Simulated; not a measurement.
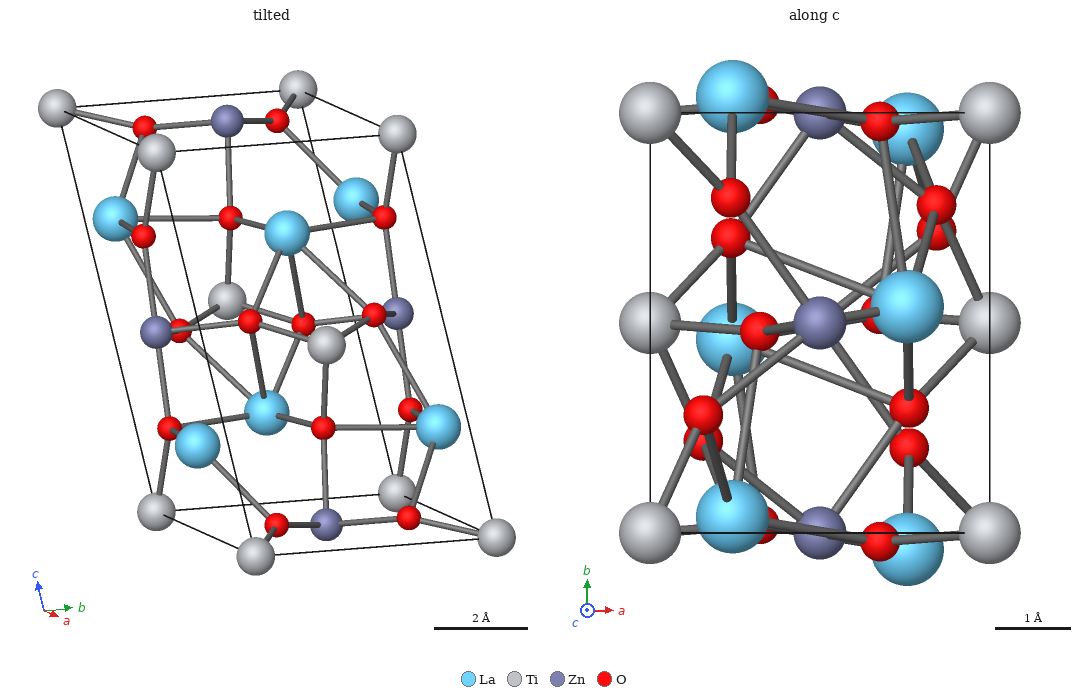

An orthographic ball-and-stick view of the structure, slightly off an axis and along the c axis. One conventional unit cell is outlined, and atoms on its boundary appear in each equivalent place.

The box has a = 5.57 Å, b = 5.63 Å, c = 9.65 Å, α = 90.00°, β = 125.18°, γ = 90.00°.

Q: Which compound is drawn?

A: La₂TiZnO₆. The cell holds 4 La, 2 Ti, 2 Zn, 12 O, counting shared atoms by their share.

Q: What space-group symmetry does the structure have?

A: P2_1/c (No. 14).

Starting structure: a structure listed in the Materials Project. Earlier steps of the study, as a rule a relaxation of our own, may have changed the cell and positions, so they can lie some per cent off the listed ones. It went into a calculation with the program.

Cost: the PBE band structure behind this (20 atoms in its input) needed 44 s (wall time) on one NVIDIA H100 GPU, with 2 threads of AMD EPYC 7R13 (Zen 3). The host was shared, so the time is rough. The program was a development build.
